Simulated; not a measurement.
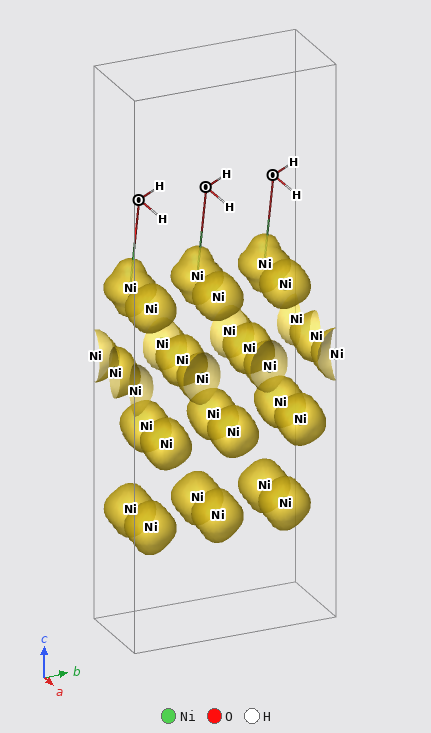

The picture shows: Ni$_{8}$H$_{2}$O (slab). Isosurfaces of the spin density (up minus down) at +0.1 (yellow) and −0.1 e/Å³ (cyan), seen slightly off an axis. Sticks mark near contacts.

Spin-polarised.

These are results of an electronic-structure code, DFT PBE+D3(BJ), scalar-relativistic, plane waves, PAW, not measurements.

Describe the spin distribution.

Answer. The largest spin moments sit on Ni: +0.7 μB (×8) in one cell of 11 atoms: parallel moments (a ferromagnetic arrangement) in this solution. The cell of the calculation (11 atoms) carries 5.2 μB of net spin moment. Only one sign reaches the isovalue.

The PBE+D3(BJ) relaxation behind this (11 atoms in its input) needed 14 min (wall time) on 8 threads of Arm Neoverse N1, with a peak memory of 2.5 GiB. The host was shared with other jobs. The program was a development build.
